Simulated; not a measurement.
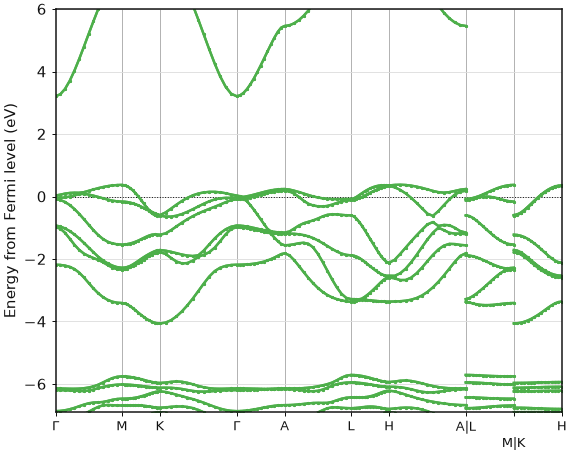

Band structure of CdI2-type CdO₂, space group P-3m1, 3 atoms in the cell (a = 3.476 Å, c = 4.148 Å (hexagonal axes)). Level of theory: PBEsol, built-in PAW, spin-orbit coupling, no magnetisation, 9×9×7 k mesh, 420 eV cutoff, Fermi-Dirac smearing of 0.05 eV. Energies are counted from the Fermi level.

A metal: bands cross the Fermi level along this path. At A the nearest levels lie 1.15 eV below and 0.18 eV above the Fermi level.

The PAW data sets were made with another functional. The cell is at −11 GPa in this functional. The cell comes from a database of computed structures, and whether it is the stable form of this composition wasn't checked. Bands are joined in order of energy, so crossings between the computed points show as kinks or gaps.

The PBEsol band structure with spin-orbit coupling behind this (3 atoms in its input) took 45 s of wall time on 2 threads of Intel Xeon at 2.5 GHz (Skylake/Cascade Lake), with a peak memory of 0.6 GiB. The host was shared with other jobs. The program was a development build.
